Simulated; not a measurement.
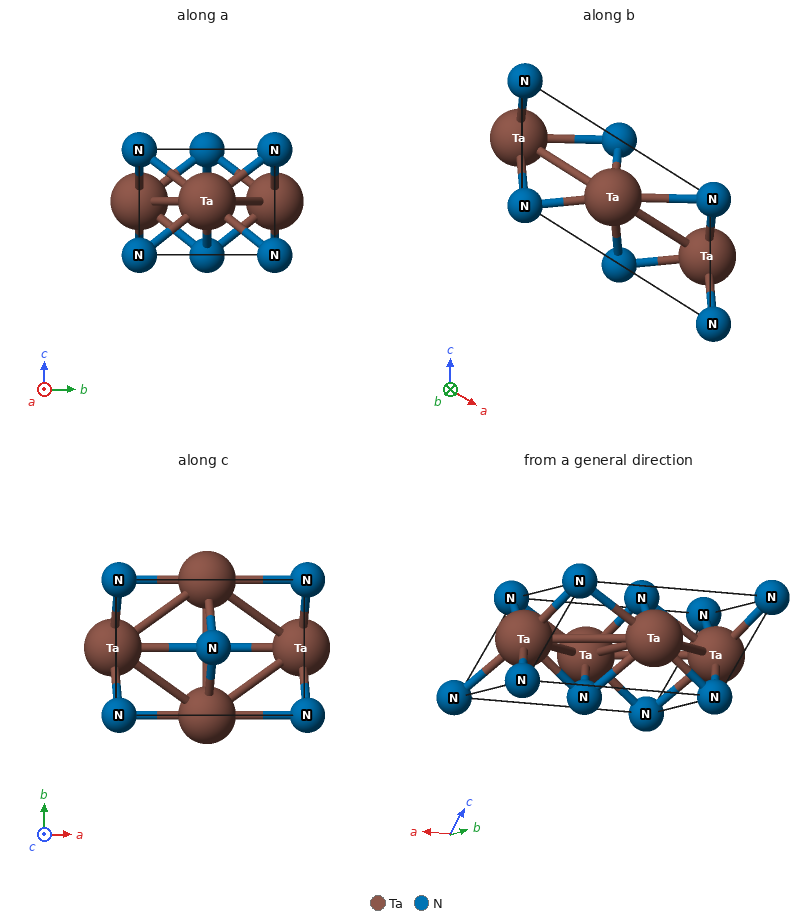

Crystal structure, ball-and-stick style, seen along the a axis, along the b axis, along the c axis and from a general direction. Atoms at the boundary of the conventional unit cell (the box) are drawn once for each face, edge or corner they touch.

Cell dimensions are a = 5.096 Å, b = 3.100 Å, c = 2.854 Å, α = 90.00°, β = 122.20°, γ = 90.00°.

A stick is drawn for N–Ta up to 2.55 Å, Ta–Ta up to 3.13 Å (cut-off distances).

What is the chemical formula?

Answer. TaN. The cell holds 2 Ta, 2 N, counting shared atoms by their share.

To which lattice type does it belong?

Answer. Base-centred monoclinic.

What is the Hermann-Mauguin symbol of the space group?

Answer. Cm (No. 8), with Ta on 2a and N on 2a.

Origin of the cell: a structure as deposited in the Crystallography Open Database. The cell was then strained or its atoms displaced on purpose. It was run through an electronic-structure code as a DFT input.

At this level of theory the cell isn't at rest (compressed, at 49 GPa and force components up to 1.6 eV/Å), so its distances can differ from those at equilibrium, the more so the softer the solid.

Cost: the PBEsol single point behind this (2 atoms in its input) took 27 s of wall time on one thread (processor not recorded). The program was a development build.
